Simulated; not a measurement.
**TiAl3: density, localisation and related maps**

```
CELL_PARAMETERS angstrom
3.81555 0.00000 0.00000
0.00000 3.81555 0.00000
0.00000 0.00000 8.55399
ATOMIC_POSITIONS crystal
Ti 0.00000 0.00000 0.99903
Ti 0.50000 0.50000 0.49903
Al 0.00000 0.00000 0.50175
Al 0.50000 0.50000 0.00175
Al 0.00000 0.50000 0.24999
Al 0.50000 0.00000 0.74999
Al 0.50000 0.00000 0.24999
Al 0.00000 0.50000 0.74999
```

Space group I4mm; a cell that goes back to a database of computed crystals (as listed there, or changed since), not necessarily the ambient phase; computed without spin polarisation.

These are results of an electronic-structure code, DFT PBEsol, scalar-relativistic, plane waves, PAW, not measurements.

In a PAW calculation such maps are meaningful between the atoms, not at the nuclei.

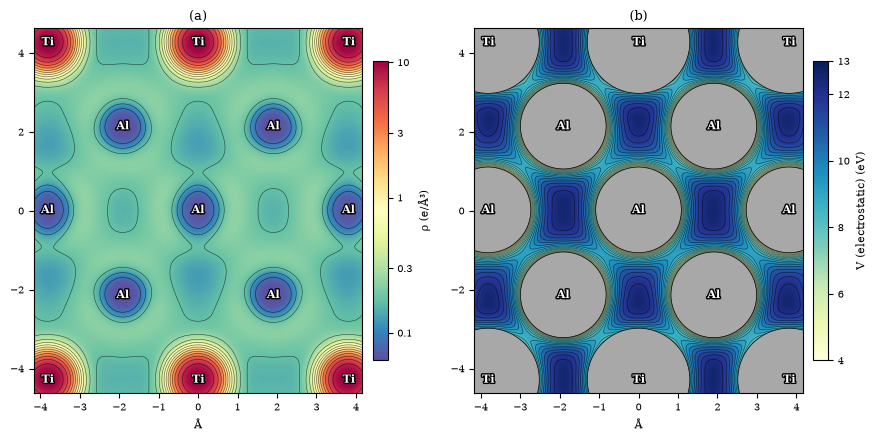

Figure 1. (a) valence electron density; (b) electrostatic potential energy of an electron on the (010) plane of the conventional cell. Grey discs cover the atomic cores in the potential map.

Read the bonding off the picture.

Answer. The section cuts through Ti and Al sites.
Al–Al (2.85 Å): ρ is about 0.21 e/Å³ halfway.
Ti–Al (2.86 Å): ρ is about 0.21 e/Å³ halfway.
Between the atoms the lowest density in this plane is 0.13 e/Å³.
Outside the cores the potential energy rises away from the atoms and is highest about 1.9 Å from the nearest atoms; its zero is arbitrary.

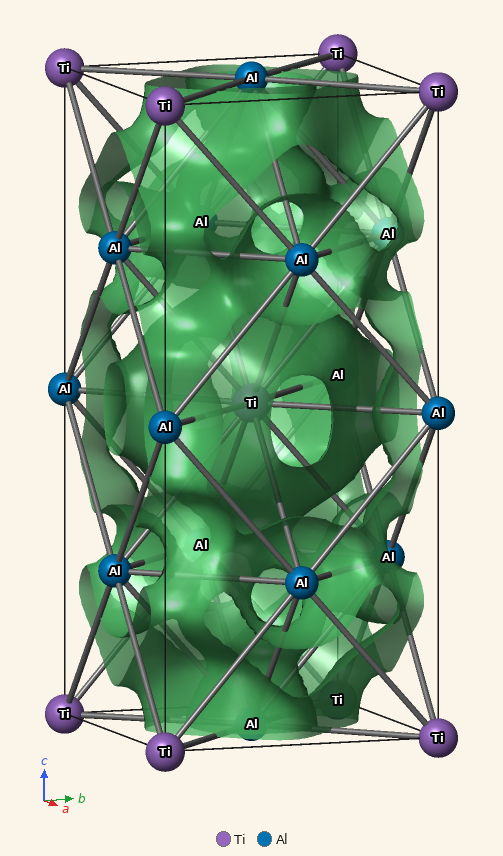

Figure 2. Isosurface of the electron localisation function at 0.55 (green), seen slightly off an axis. Core shells and regions of very low density are left out. Sticks mark near contacts.

Describe the localisation domains.

Answer. At this value the surface marks out one network that runs through the whole crystal, counted in one cell of 8 atoms. Regions shared between cells count once. Profiles from the grid: Al–Al (2.70 Å): the ELF peaks at about 0.70 between the atoms. Ti–Al (2.70 Å): the ELF is about 0.35 at the midpoint.

Metal or insulator at this level of theory?

Answer. It is gapless in this calculation (a metal or semimetal).

Cost: the PBEsol single point behind this (4 atoms in its input) took 54 s of wall time on 2 threads of Intel Xeon at 2.5 GHz (Skylake/Cascade Lake), with a peak memory of 0.77 GiB. Launch command: `dft run input.yaml --threads 2 --pin off --max-ram 5120MiB --backend cpu --events-out ev --progress --plain --runs-dir out`. The host was shared, so the time is rough. The program was a development build.
